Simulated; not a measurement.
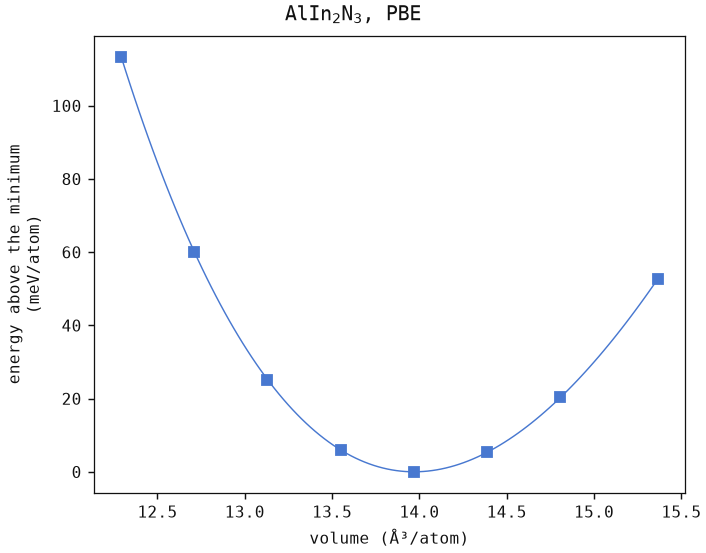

Figure. Energy above the minimum against volume for AlIn₂N₃, space group Cmc2_1 (No. 36).

A third-order Birch–Murnaghan fit gives V0 = 13.97 Å³/atom, B0 = 144 GPa and B′ = 4.4. The energy above the minimum is 113.4 meV/atom at volume 12.292 Å³/atom and 52.6 meV/atom at 15.365 Å³/atom; the lowest computed point is at volume 13.968 Å³/atom (0.0 meV/atom).

Method: third-order Birch-Murnaghan fit to density functional energies at scaled volumes of the given relaxed cell, shape and atoms relaxed at each volume (as far as symmetry leaves them free); energies count from the fitted minimum; plane waves with PAW datasets, Γ-centred k mesh. Level: PBE, no spin polarisation.

- wave cutoff: 420 eV
- k mesh: 6×6×6
- occupations: Gaussian
- smearing width: 0.02 eV

Cell as given: a = 5.937 Å, b = 5.937 Å, c = 5.500 Å, α = 90.00°, β = 90.00°, γ = 59.84°; 12 atoms.

Caveats: a crossing between the sampled k points may be missed.

Wall times with 12 atoms in the input, where recorded: PBE cell relaxation, 35 s on 2 threads of AMD EPYC 9R45 (Zen 5); PBE fixed-volume relaxation (7 runs), 55 to 84 s each on 2 threads of Intel Xeon 6975P-C (Granite Rapids). This isn't a like-for-like benchmark. The hosts were shared, and the program was a development build.
